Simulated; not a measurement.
The calculation's input:

```
crystal:
  lattice:
    - [3.412, 0.0, 0.0]
    - [-1.706, 2.9548786777, 0.0]
    - [0.0, 0.0, 5.695]
  atoms:
    - { symbol: Ti, position: [0.0, 0.0, 0.0] }
    - { symbol: S, position: [0.6666666667, 0.3333333333, 0.75] }
    - { symbol: S, position: [0.3333333333, 0.6666666667, 0.25] }
hamiltonian:
  xc: pbesol
  pseudopotentials: { kind: paw }
  dispersion: d3bj
kpoints:
  mp_grid: { grid: [9, 9, 5] }
scf:
  occupations: { method: fermi_dirac, width: 0.05 }
output:
  forces: true
  stress: true
  write_density: true
  write_potential: true
  elf: true
  volumetric_format: npy
relax:
  f_tol: 0.01
  max_steps: 40
  cell: { stress_tol: 0.05 }
```

Launched as:

```sh
dft run input.yaml --threads 2 --pin off --max-ram 5632MiB --backend cpu --events-out ev --progress --plain --runs-dir out
```

Below, planes, directions and counts refer to the conventional cell (a = 3.29 Å, b = 3.29 Å, c = 5.34 Å, α = 90.00°, β = 90.00°, γ = 120.00°).

The fields are those of the run's last geometry, not of the input's.

Space group P-3m1.

All numbers below come from Kohn-Sham DFT of a periodic cell, PBEsol with D3(BJ), built-in PAW.

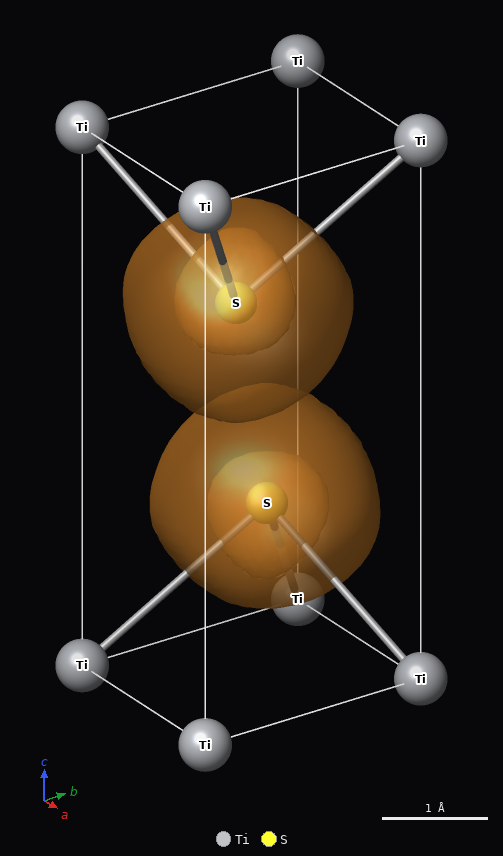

TiS₂. Isosurface of the electron localisation function at 0.75 (orange), seen slightly off an axis. Only the valence region is drawn (cores and ρ < 0.01 e/Å³ removed). Sticks mark near contacts.

Core electrons are frozen (PAW), and the valence fields are smoothed inside the atomic spheres.

Question: Describe the localisation domains.

Answer: At this value the surface marks out two regions wrapped around S (the valence shell of each), counted in one cell of 3 atoms. Regions shared between cells count once. Along the contacts the grid gives the following. Ti–S (2.38 Å): the ELF peaks at about 0.85 in the valence shell of S, 0.8 Å from its nucleus, and is about 0.45 at the midpoint.

Timing: the PBEsol+D3(BJ) cell relaxation behind this (3 atoms in its input) took 3.1 s (wall time) on 2 threads of AMD EPYC 9R45 (Zen 5), with a peak memory of 0.44 GiB. The host was shared, and the program was a development build.
